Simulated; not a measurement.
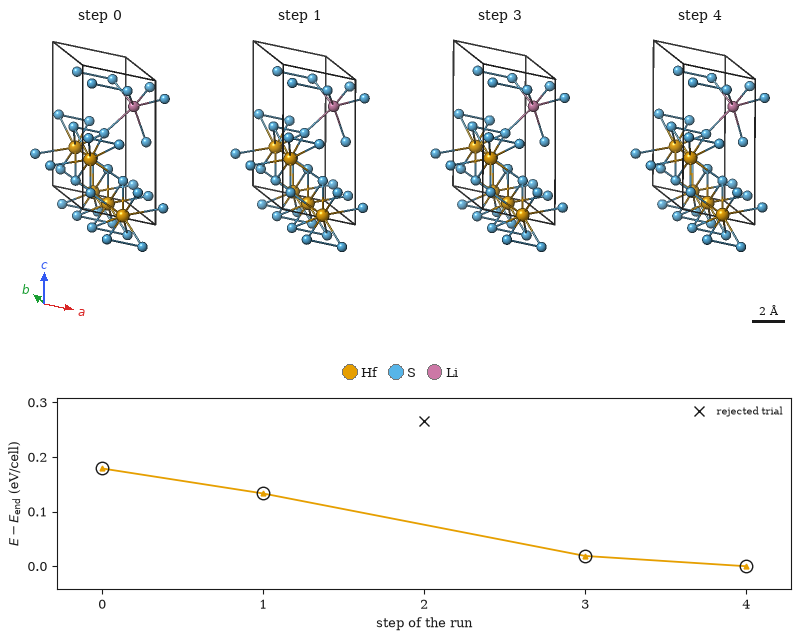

Frames of a relaxation of a crystal of LiHf4S12 (set up in Pm), marked on the history of the run. Style: ball-and-stick. Shown: the cell of the calculation (origin shifted), slightly off an axis.

Case: 1 Li put on empty site 1 of 2 host cells, relaxed.

These are results of DFT PBE+D3(BJ), scalar-relativistic, plane waves, PAW, not measurements.

Input
```yaml
crystal:
  lattice:
    - [4.9590852978, 0.0, -0.3548490085]
    - [0.0, 7.1640314351, 0.0]
    - [-1.7867936684, 0.0, 9.2274926603]
  atoms:
    - { symbol: Hf, position: [0.3329386757, 0.3789976686, 0.654722553] }
    - { symbol: Hf, position: [0.3329386757, 0.8710023314, 0.654722553] }
    - { symbol: Hf, position: [0.6798779113, 0.125, 0.3432415754] }
    - { symbol: Hf, position: [0.6786532292, 0.625, 0.3409841754] }
    - { symbol: S, position: [0.8457118341, 0.3756917104, 0.1832058375] }
    - { symbol: S, position: [0.8457118341, 0.8743082896, 0.1832058375] }
    - { symbol: S, position: [0.2060152471, 0.125, 0.8255060871] }
    - { symbol: S, position: [0.2071906565, 0.625, 0.8284736237] }
    - { symbol: S, position: [0.2347401179, 0.125, 0.4549004095] }
    - { symbol: S, position: [0.2329491903, 0.625, 0.4513965001] }
    - { symbol: S, position: [0.7823946053, 0.3766424978, 0.551921415] }
    - { symbol: S, position: [0.7823946053, 0.8733575022, 0.551921415] }
    - { symbol: S, position: [0.6273854136, 0.125, 0.8260126026] }
    - { symbol: S, position: [0.6289905178, 0.625, 0.8285071807] }
    - { symbol: S, position: [0.3570083386, 0.3754977201, 0.1831325141] }
    - { symbol: S, position: [0.3570083386, 0.8745022799, 0.1831325141] }
    - { symbol: Li, position: [0.0347574757, 0.125, 0.0550132063] }
basis:
  ecutwfc: 420
kpoints:
  mp_grid: { grid: [6, 4, 4] }
hamiltonian:
  xc: pbe
  dispersion: d3bj
scf:
  occupations: { method: gaussian, width: 0.1 }
output:
  forces: true
  stress: true
  eigenvalues: true
  write_density: true
  write_potential: true
  elf: true
  volumetric_format: npy
relax:
  adjacent_minimum: "off"
  f_tol: 0.025
  max_steps: 70
  cell: { stress_tol: 0.12 }
```

Command:
```bash
dft run input.yaml --threads 2 --pin off --max-ram 5120MiB --backend cpu --events-out ev --progress --plain --runs-dir out
```

What happens along the run?

The run was cut off at its time limit before the relaxation converged, so the last structure is only a point on the way. Over 3 accepted moves (4 points after the start) the energy falls by 0.179 eV per cell of the calculation. Largest force component: 0.6 eV/Å at the start, 0.32 eV/Å at the end. The pressure goes from −0.02 to 0.26 GPa. The line search rejected the trial step at point 2 of the run, counted from 0. The atom that moves furthest relative to the cell is S13 (0.18 Å along [3 0 −1]). Largest moves by element: S 0.18 Å, Li 0.08 Å, Hf 0.06 Å. The volume changes by −0.3 %, with a 4.972 → 4.909 Å (−1.3 %), b 7.164 → 7.162 Å (0.0 %), c 9.399 → 9.483 Å (+0.9 %), β 105.1° → 104.8°. Some distances before and after: S7–S13 2.878 → 2.530 Å, S7–S13 (another image) 2.094 → 2.379 Å, S5–S15 2.430 → 2.311 Å, S13–Li17 2.544 → 2.451 Å. Bond angles that change, for instance: S7–Li17–S13 69.3° → 62.3°, S7–S13–Li17 125.3° → 121.5°, Hf1–S13–S7 66.3° → 62.6°. The space group stays Pm (No. 6). The run took 12 min on 2 threads of Arm Neoverse V1, with other jobs on the host, peak memory 1.3 GiB. From step 0 to 1: Li17 moves most (0.03 Å), volume −0.2 %, energy −45.8 meV per cell of the calculation. From step 1 to 3: S13 moves most (0.07 Å), energy −0.114 eV per cell of the calculation. From step 3 to 4: S13 moves most (0.08 Å), volume −0.1 %, energy −18.8 meV per cell of the calculation.
